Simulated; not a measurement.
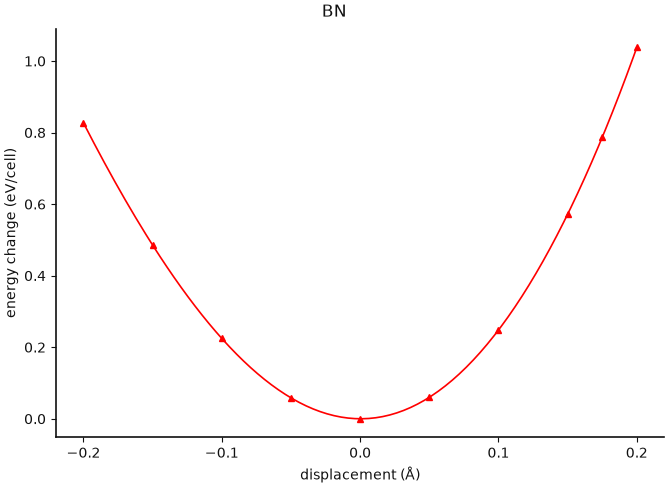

The picture above shows the energy change against displacement for BN, space group P6_3mc (No. 186).

Cell as given: a = 2.554 Å, b = 2.554 Å, c = 4.227 Å, α = 90.00°, β = 90.00°, γ = 120.00°; 4 atoms.

Method: all atoms of one element of a crystal moved along a line, all else fixed, by plane-wave density functional theory with PAW datasets, free energies less that of the undisturbed cell; scalar-relativistic. Level: PBE, no spin polarisation.

- wave cutoff: 420 eV
- k mesh: 12×12×6
- occupations: Gaussian
- smearing width: 0.05 eV
- k shift: (0, 0, 0) (mesh steps)
- start: as given
- moved element: B
- direction: (0.5774, 0.5774, 0.5774) (Cartesian unit vector)

Tabulate the plotted points.

```tsv
displacement (Å)	energy change (eV/cell)
-0.200	0.83
-0.150	0.49
-0.100	0.22
-0.050	0.06
0.000	0.00
0.050	0.06
0.100	0.25
0.150	0.57
0.175	0.79
0.200	1.04
```

Keep in mind: reference crystal is not relaxed.

Time and hardware: 10 of the runs behind this (PBE single point; inputs of 4 atoms) took 2 to 18 s of wall time each (median 12 s), on one thread of Intel Xeon Platinum 8259CL (Skylake/Cascade Lake). The hosts were shared, so the times are rough. The program was a development build.
